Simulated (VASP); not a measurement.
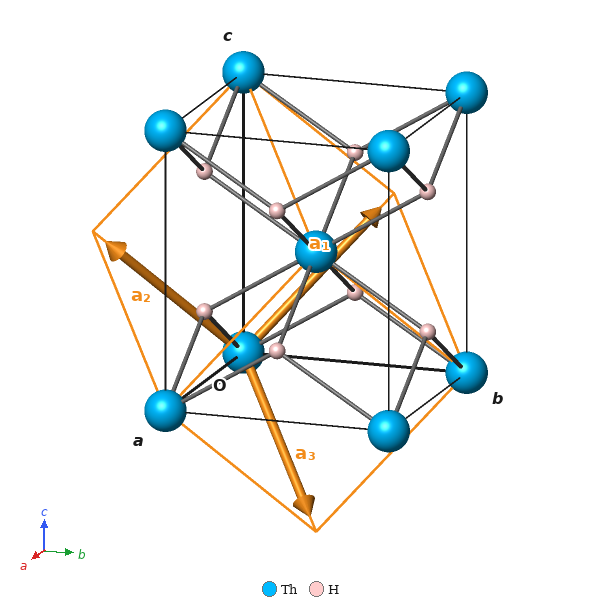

The conventional cell (thin) and a primitive cell (coloured, vectors a₁, a₂, a₃). Crystal: ThH₂, an entry of the Crystallography Open Database, as set up for an electronic-structure calculation. Geometry calculated from the standardised cell; symmetry tolerance 0.002 Å.

a = 4.100 Å, b = 4.100 Å, c = 5.030 Å, α = 90.00°, β = 90.00°, γ = 90.00°.

Question: What is the centring, and how are the primitive vectors built?

Answer: I, body-centred tetragonal, with lattice points at (0, 0, 0), (1/2, 1/2, 1/2). a₁ = −1/2 a + 1/2 b + 1/2 c; a₂ = 1/2 a − 1/2 b + 1/2 c; a₃ = 1/2 a + 1/2 b − 1/2 c.

Question: Give the primitive cell's size and content.

Answer: Edges 3.838, 3.838, 3.838 Å; angles 115.43°, 115.43°, 98.12°; volume 42.28 Å³, 1/2 of the conventional cell; 3 of its 6 atoms.

The PBE single point behind this (3 atoms in its input) took 76 s on one MPI rank of Intel Xeon Platinum 8488C (Sapphire Rapids). The command was `mpirun -np 1 vasp_std > vasp.out`. The host was shared, so the time is rough.
